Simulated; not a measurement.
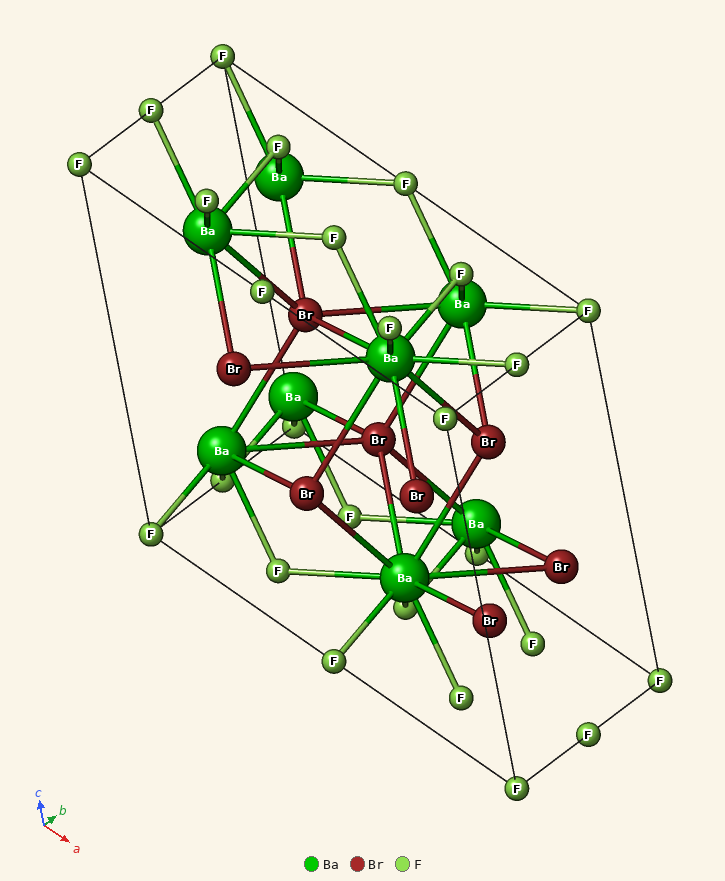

Shown here is a ball-and-stick view of the crystal, taken slightly off an axis. One simulation cell is framed, with atoms on its boundary repeated.

Full input:
```yaml
crystal:
  lattice:
    - [0.0, -9.0829403659, 0.0]
    - [9.0829403659, 0.0, 0.0]
    - [-4.541470183, 4.541470183, 7.597881404]
  atoms:
    - { symbol: Ba, position: [0.6547035013, 0.4047035013, 0.8094070026] }
    - { symbol: Ba, position: [0.1547035013, 0.4047035013, 0.8094070026] }
    - { symbol: Ba, position: [0.6547035013, 0.9047035013, 0.8094070026] }
    - { symbol: Ba, position: [0.1547035013, 0.9047035013, 0.8094070026] }
    - { symbol: Ba, position: [0.5952964987, 0.3452964987, 0.1905929974] }
    - { symbol: Ba, position: [0.0952964987, 0.3452964987, 0.1905929974] }
    - { symbol: Ba, position: [0.5952964987, 0.8452964987, 0.1905929974] }
    - { symbol: Ba, position: [0.0952964987, 0.8452964987, 0.1905929974] }
    - { symbol: Br, position: [0.3242039688, 0.5742039688, 0.6484079376] }
    - { symbol: Br, position: [0.8242039688, 0.5742039688, 0.6484079376] }
    - { symbol: Br, position: [0.3242039688, 0.0742039688, 0.6484079376] }
    - { symbol: Br, position: [0.8242039688, 0.0742039688, 0.6484079376] }
    - { symbol: Br, position: [0.4257960312, 0.1757960312, 0.3515920624] }
    - { symbol: Br, position: [0.9257960312, 0.1757960312, 0.3515920624] }
    - { symbol: Br, position: [0.4257960312, 0.6757960312, 0.3515920624] }
    - { symbol: Br, position: [0.9257960312, 0.6757960312, 0.3515920624] }
    - { symbol: F, position: [0.75, 0.75, 0.0] }
    - { symbol: F, position: [0.25, 0.75, 0.0] }
    - { symbol: F, position: [0.75, 0.25, 0.0] }
    - { symbol: F, position: [0.25, 0.25, 0.0] }
    - { symbol: F, position: [0.5, 0.0, 0.0] }
    - { symbol: F, position: [0.0, 0.0, 0.0] }
    - { symbol: F, position: [0.5, 0.5, 0.0] }
    - { symbol: F, position: [0.0, 0.5, 0.0] }
basis:
  ecutwfc: 420
  xc_grid: 2
kpoints:
  mp_grid: { grid: [2, 2, 2], shift: [0.0, 0.0, 0.0] }
hamiltonian:
  xc: pbe
scf:
  occupations: { method: gaussian, width: 0.02 }
output:
  forces: true
  stress: true
  eigenvalues: true
  write_density: true
  write_potential: true
  elf: true
  volumetric_format: npy
```
Run as:
```sh
dft run input.yaml --threads 8 --pin off --max-ram 16384MiB --backend cpu --events-out ev --progress --plain --runs-dir out
```

Setup: DFT PBE, scalar-relativistic, plane waves, PAW; an energy cutoff of 420 eV, a 2×2×2 grid in reciprocal space, Gaussian smearing of 0.02 eV, no spin polarisation.

**What is the electronic character?**

An insulator at this level, with a gap of 4.87 eV on the k-mesh (the true edges may lie between mesh points, so the gap can be somewhat smaller).

**What pressure does the calculation give for this cell?**

The computed pressure is 0.0 GPa, close to zero.

The model was built from a structure listed in the Materials Project. Earlier steps of the study may have refined or changed the cell and positions. It went into a calculation with the program.

Time and hardware: the PBE single point behind this (24 atoms in its input) took 4.1 s of wall time on 8 threads of Arm Neoverse V2, with a peak memory of 1.7 GiB. The host was shared, and the program was a development build.
